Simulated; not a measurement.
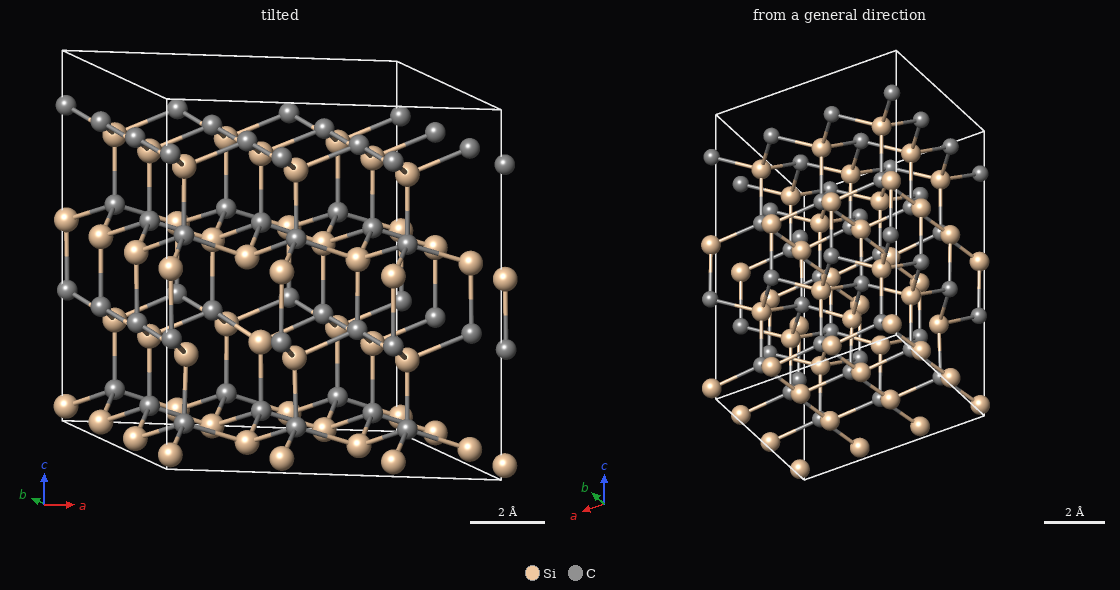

The figure gives a ball-and-stick picture of the atoms, viewed slightly off an axis and from a general direction. The frame is the supercell; atoms at its boundary are shown with their periodic copies. The host is SiC, in a cell of 72 sites, and the cell is neutral.

Identify the point defect.

Answer. A carbon vacancy. Around the empty site lie four Si at about 1.9 Å.

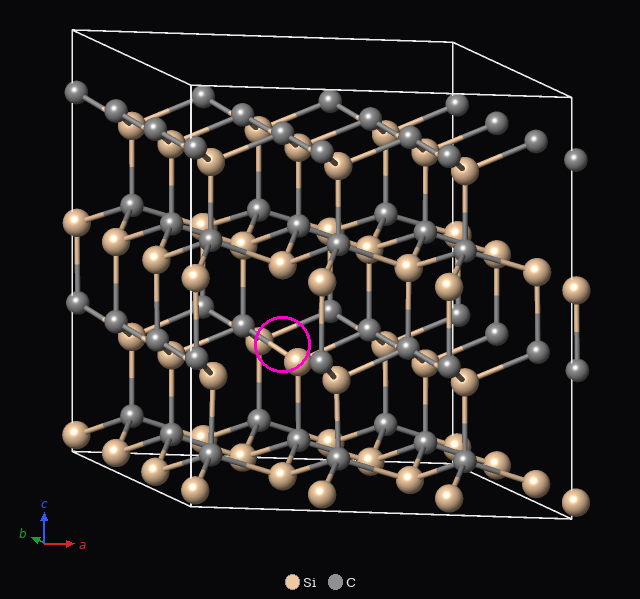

The same cell with a ring at the defect's site.

The atoms were relaxed in the host's cell with DFT PBE, scalar-relativistic, plane waves, PAW.

Timing: the PBE relaxation behind this (71 atoms in its input) took 28 s of wall time on 4 threads of Arm Neoverse V1, with a peak memory of 0.81 GiB. The machine was shared, and the program was a development build.
